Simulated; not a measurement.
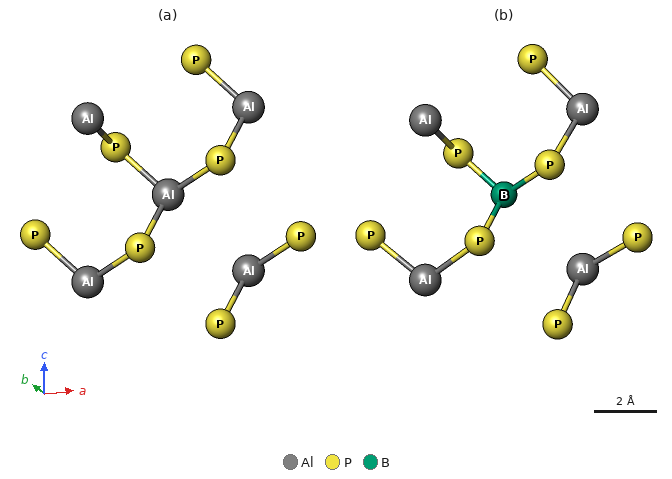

Left: perfect AlP. Right: the same region with one point defect, after relaxing the atoms in a supercell of 32 sites. Style: ball-and-stick. Shown: the atoms within 4.6 Å of one point, in a slice 3.4 Å thick across the line of sight, slightly off an axis.

Level of theory: DFT PBE, scalar-relativistic, plane waves, PAW. Settings: plane-wave cutoff 420 eV; k-point mesh 2 × 2 × 2; occupations gaussian; smearing width 0.01 eV; mesh shifted by (0.5, 0.5, 0.5); collinear spin. The cell is small and the k-mesh coarse, so the numbers are rough. A uniform background neutralises the charged cell. The axes drawn are those of the host's conventional cell.

Q: What kind of defect was made?

A: An aluminium atom is replaced by boron.

The charge state of the cell is +1.

Q: What does the relaxation do around it?

A: In the host the Al atom has 4 P at 2.38 Å; the B atom ends with 4 P at 2.08 Å. Of the host's atoms, a phosphorus atom moves furthest from its site, by 0.31 Å.

Wall time of the runs with 32 atoms in the input, where recorded: PBE single point, 3.9 s on 4 threads of Arm Neoverse V1; PBE relaxation, 32 s on 4 threads of AMD EPYC 9R45 (Zen 5). Each time covers all that its run computed. The machines were shared with other jobs. The program was a development build.
